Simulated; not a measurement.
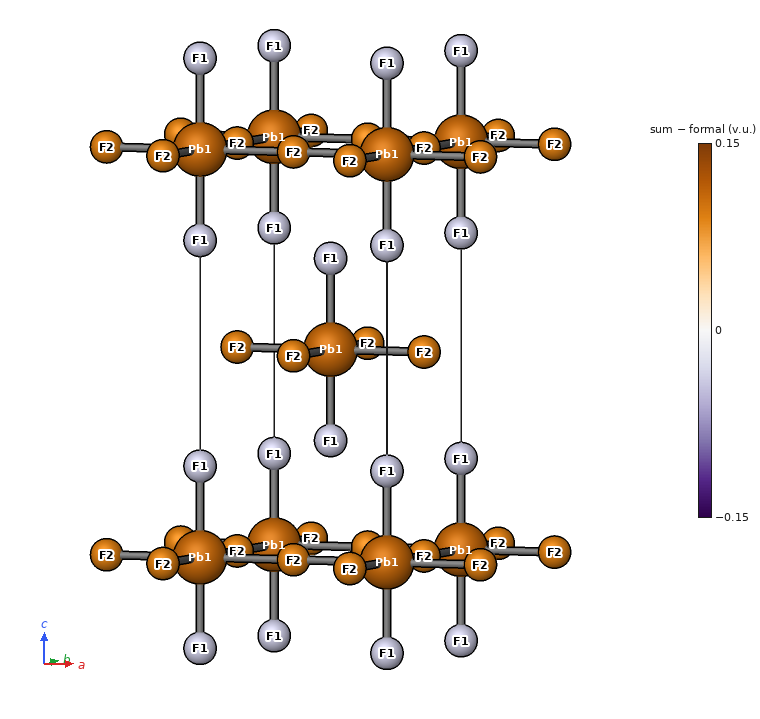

Atoms of PbF$_{4}$ in space group I4/mmm coloured by their computed bond-valence sum less the size of their formal valence (view from a free direction).

Bond valence s = exp((R0 − d)/b), R0 fitted to published crystal structures with b = 0.37 Å; R0 in Å: Pb4+–F 1.965.

Origin of the cell: the geometry relaxed with DFT PBE, scalar-relativistic, plane waves, PAW.

```
Pb F
1.0
     4.37844    0.00000    0.00000
     0.00000    4.37844    0.00000
     0.00000    0.00000    8.90238
Pb F
2 8
Direct
  0.00000 0.00000 0.00000
  0.50000 0.50000 0.50000
  0.00000 0.00000 0.22330
  0.50000 0.50000 0.27670
  0.00000 0.50000 0.00000
  0.50000 0.00000 0.00000
  0.50000 0.50000 0.72330
  0.00000 0.00000 0.77670
  0.50000 0.00000 0.50000
  0.00000 0.50000 0.50000
```

Site labels: Pb1 at 0.000, 0.000, 0.000; F1 at 0.000, 0.000, 0.223; F2 at 0.000, 0.500, 0.000.

Give the sums of all sites.

```json
{"site": "Pb1", "x, y, z": "0.000, 0.000, 0.000", "formal valence": "+4", "bond-valence sum": "4.11", "difference": "0.11"}
{"site": "F1", "x, y, z": "0.000, 0.000, 0.223", "formal valence": "−1", "bond-valence sum": "0.96", "difference": "-0.04"}
{"site": "F2", "x, y, z": "0.000, 0.500, 0.000", "formal valence": "−1", "bond-valence sum": "1.09", "difference": "0.09"}
```

Is the structure strained by this measure?

The global instability index (root mean square of the differences over all atoms) is 0.08 v.u.: little strain. Cells relaxed with PBE tend to have slightly long bonds, which lowers the sums.

Run time: a run of the PBE cell relaxation behind this (5 atoms in its input) took 3.5 min on one thread (processor not recorded). The program was a development build.
